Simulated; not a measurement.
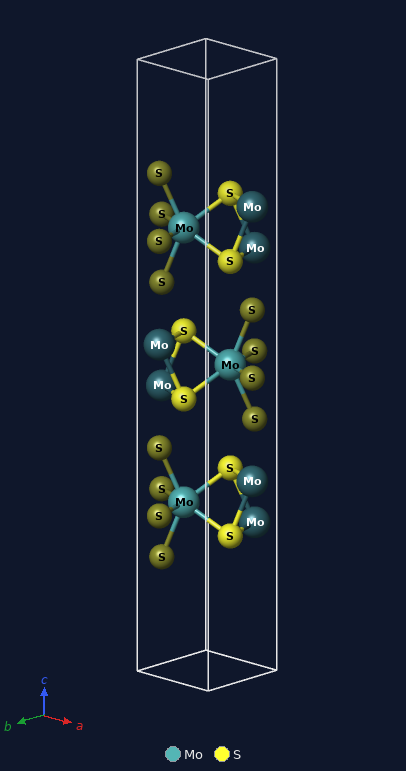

An orthographic ball-and-stick view of the structure, from a general direction. The frame is the simulation cell; atoms at its boundary are shown with their periodic copies. Atoms just outside the outline that bond to atoms inside are added, in fainter colours.

- Formula: MoS$_{2}$.
- Counting shared atoms by their share gives 3 Mo, 6 S, or 9 atoms.
- Each Mo is bonded to six S in a trigonal prismatic arrangement. About every S there are three Mo in a trigonal pyramidal arrangement. Some metal-metal contacts may not be counted.
- The contacts within bonding distance build MoS2 layers parallel to (001).

Origin of the cell: a structure listed in the Materials Project. The cell was then strained or its atoms displaced on purpose. A calculation with the program used it as input.

Run time: the PBEsol single point behind this (9 atoms in its input) took 41 s (wall time) on 2 threads of Intel Xeon at 2.5 GHz (Skylake/Cascade Lake), with a peak memory of 0.7 GiB. The host was shared, and the program was a development build.
